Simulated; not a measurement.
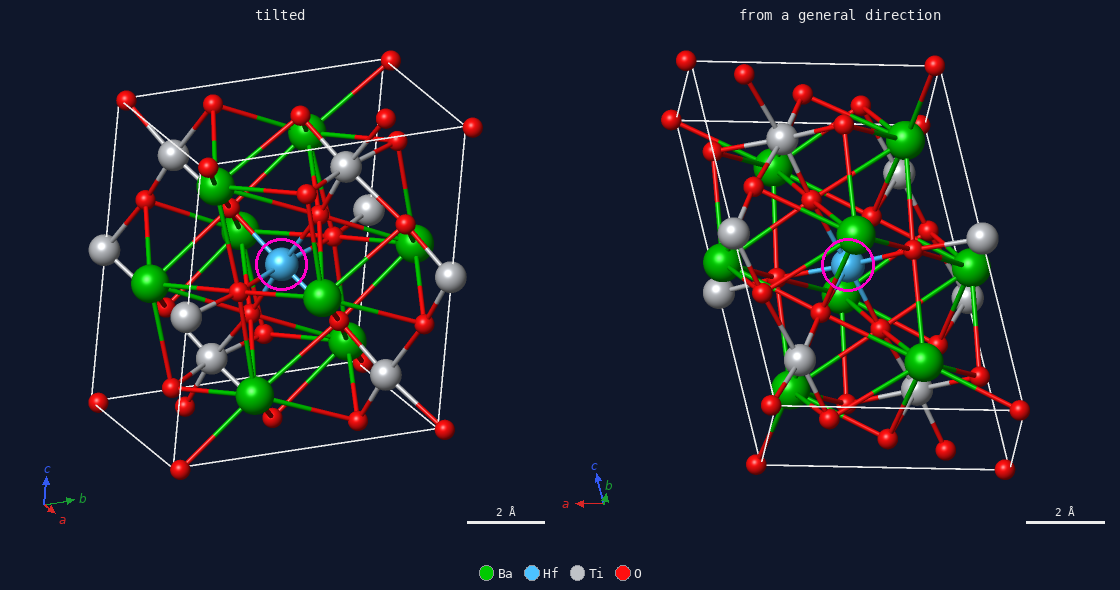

Drawn in the ball-and-stick manner and seen slightly off an axis and from a general direction. One supercell is outlined, and atoms on its boundary appear in each equivalent place. The host is BaTiO$_{3}$, in a cell of 30 sites, and the cell is neutral. A ring marks the defect's site.

Q: Which defect is modelled here, and what are its neighbours?

A: Hafnium on a titanium site (a substitutional impurity). It is bonded to six O in a distorted octahedral arrangement at about 2.0 to 2.2 Å.

The atoms were relaxed in the host's cell with the program, DFT PBE, scalar-relativistic, plane waves, PAW.

Time and hardware: the PBE relaxation behind this took 19 s on 8 threads of Intel Xeon 6975P-C (Granite Rapids). Shared machine; development build.
